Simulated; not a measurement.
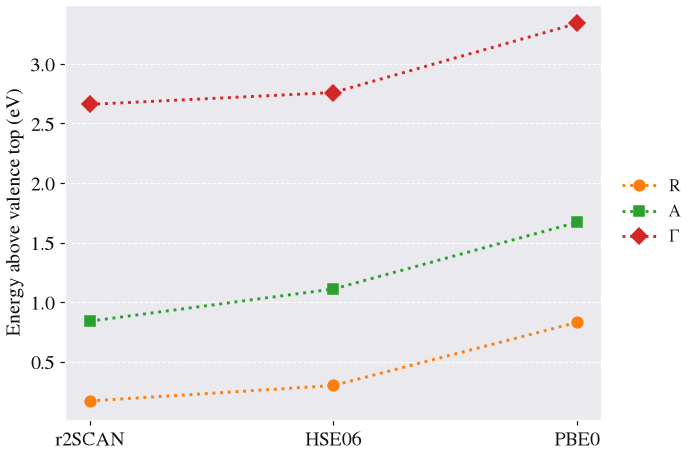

Lowest conduction level at each named k point, counted from the valence-band top at R, by several methods on one cell of PbSnTe2, space group P4/mmm, 4 atoms in the cell, relaxed with r2SCAN+rVV10; a = 4.533 Å, c = 6.426 Å (tetragonal axes). All runs are without spin-orbit coupling and carry no moments.

Does HSE06 shift these levels rigidly from r2SCAN?

The shifts are +0.13 eV at R, +0.27 eV at A and +0.10 eV at Γ, and at points that aren't plotted +0.30 eV (Z), +0.30 eV (X) and +0.11 eV (M): over the named points that both runs hold, a spread of 0.20 eV on a mean of 0.20 eV, so one shift doesn't describe them.

How do the methods rank at R?

From low to high: r2SCAN 0.17, HSE06 0.30, PBE0 0.83 eV.

Do the methods agree on which of these conduction levels is lowest?

Yes: all put it at R.

| method | program | R (eV) | A (eV) | Γ (eV) |
| --- | --- | --- | --- | --- |
| r2SCAN | unnamed code | 0.17 | 0.84 | 2.66 |
| HSE06 | unnamed code | 0.30 | 1.11 | 2.76 |
| PBE0 | unnamed code | 0.83 | 1.67 | 3.34 |

Settings. r2SCAN: built-in PAW set, 6×6×4 k mesh, 500 eV cutoff, Fermi-Dirac smearing of 0.02 eV. HSE06: built-in PAW set, 4×4×4 k mesh, 420 eV cutoff, Fermi-Dirac smearing of 0.02 eV. PBE0: built-in PAW set, 4×4×4 k mesh, 420 eV cutoff, fixed occupations.

These are three of the 5 methods that were run on this cell. The PAW data sets were made with another functional. The cell comes from a database of computed structures, and whether it is the stable form of this composition wasn't checked. Spin-orbit coupling is left out, which matters for Pb, Te and Sn. HSE06 and PBE0: the k mesh is thin for exact exchange.

Wall time of the runs with 4 atoms in the input: r2SCAN single point, 7.4 s; HSE06 single point, 2.2 min; PBE0 single point, 2.4 min. They ran on 2 threads of Intel Xeon Platinum 8488C (Sapphire Rapids). Launch command: `dft run input.yaml --threads 2 --pin off --max-ram 2211MiB --backend cpu --events-out ev --progress --plain --runs-dir out`. Each time covers all that its run computed. The hosts were shared, so the times are rough. The program was a development build.
